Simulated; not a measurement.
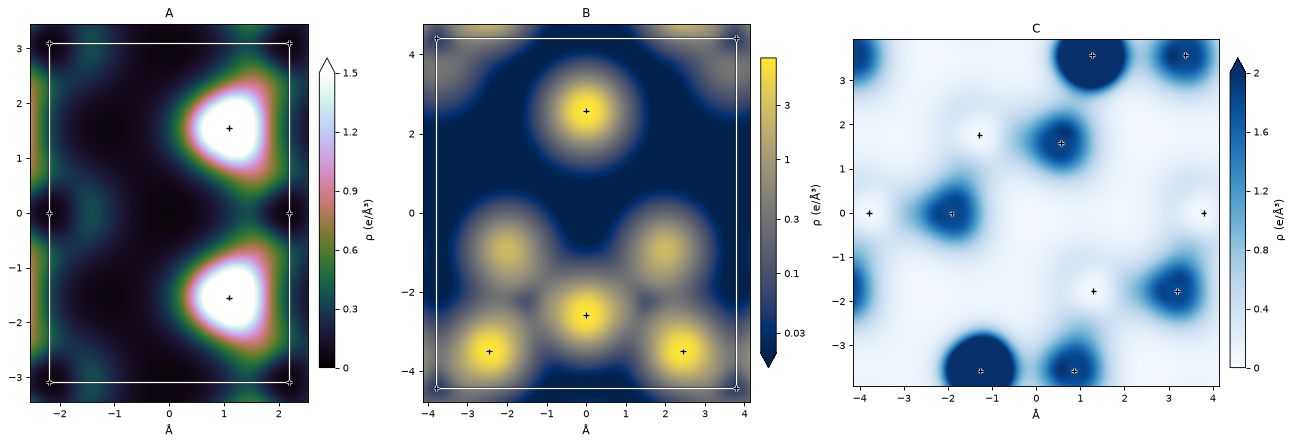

The valence pseudo-density of 3 systems, each on a plane through atoms (crosses mark nuclei in the plane).

These are results of an electronic-structure code, DFT PBE, scalar-relativistic, plane waves, PAW, not measurements.

System 1: SiO2, the (100) plane of the calculation cell. Space group P6₂22; a cell that goes back to a database of computed crystals (as listed there, or changed since), not necessarily the ambient phase.

System 2: SiC, the (110) plane of the conventional cell. Space group F-43m; a cell that goes back to a database of computed crystals (as listed there, or changed since), not necessarily the ambient phase.

```
Si C
1.0
     4.37973    0.00000    0.00000
     0.00000    0.00000   -4.37973
     0.00000    4.37973    0.00000
Si C
4 4
Cartesian
  1.0949 1.0949 -3.2848
  3.2848 3.2848 -3.2848
  3.2848 1.0949 -1.0949
  1.0949 3.2848 -1.0949
  2.1899 0.0000 -2.1899
  0.0000 2.1899 -2.1899
  0.0000 0.0000 0.0000
  2.1899 2.1899 0.0000
```

System 3: ZrSi15C16 (cell charge −1, with a compensating background) (cell with a defect), the (011̄) plane of the calculation cell. Spin-polarised.

```
Zr Si C
1.0
    -4.37973    4.37973    4.37973
     4.37973   -4.37973    4.37973
     4.37973    4.37973   -4.37973
Zr Si C
1 15 16
Direct
  0.24891 0.49977 0.00017
  0.24887 0.75335 0.74843
  0.24889 0.99973 0.50012
  0.50250 0.24803 0.00012
  0.24889 0.24803 0.25375
  0.50247 0.49970 0.74845
  0.50059 0.75144 0.50547
  0.74888 0.99973 0.00014
  0.50053 0.00501 0.25179
  0.74358 0.24612 0.74651
  0.74889 0.49974 0.50014
  0.99716 0.75335 0.00012
  0.75419 0.75142 0.25183
  0.99529 0.99448 0.74653
  0.99525 0.24610 0.49482
  0.99719 0.49972 0.25374
  0.52785 0.49972 0.00018
  0.50072 0.75155 0.75416
  0.49484 0.99751 0.49789
  0.75105 0.24787 0.00012
  0.50071 0.25370 0.25196
  0.75100 0.49973 0.74827
  0.74674 0.74578 0.49801
  0.99705 0.00193 0.00013
  0.74666 0.99753 0.24612
  0.96994 0.22086 0.72120
  0.99701 0.49970 0.50225
  0.24883 0.77865 0.00007
  0.00292 0.75158 0.25196
  0.24889 0.00195 0.74829
  0.24887 0.24789 0.50233
  0.24895 0.49973 0.27911
```

Match each panel to its system.

Panel A is system 2, SiC: the plane holds Si and C. Si–C (1.90 Å): ρ is about 0.87 e/Å³ halfway. Panel B is system 1, SiO2: the plane holds Si and O. Si–O (1.62 Å): ρ is about 1.2 e/Å³ halfway. Panel C is system 3, ZrSi15C16: the plane holds Zr, Si and C. Si–C (1.85 Å): ρ is about 0.91 e/Å³ halfway.

Wall times: PBE cell relaxation (2 atoms), 3.3 s; PBE single point (36 atoms), 6.1 s; PBE relaxation (32 atoms), 65 s. They ran on 4 threads of Arm Neoverse V1. Launch command of the longest: `dft run input.yaml --threads 4 --pin off --max-ram 10240MiB --backend cpu --events-out ev --progress --plain --runs-dir out`. Each time covers all that its run computed. The hosts were shared, and the program was a development build.
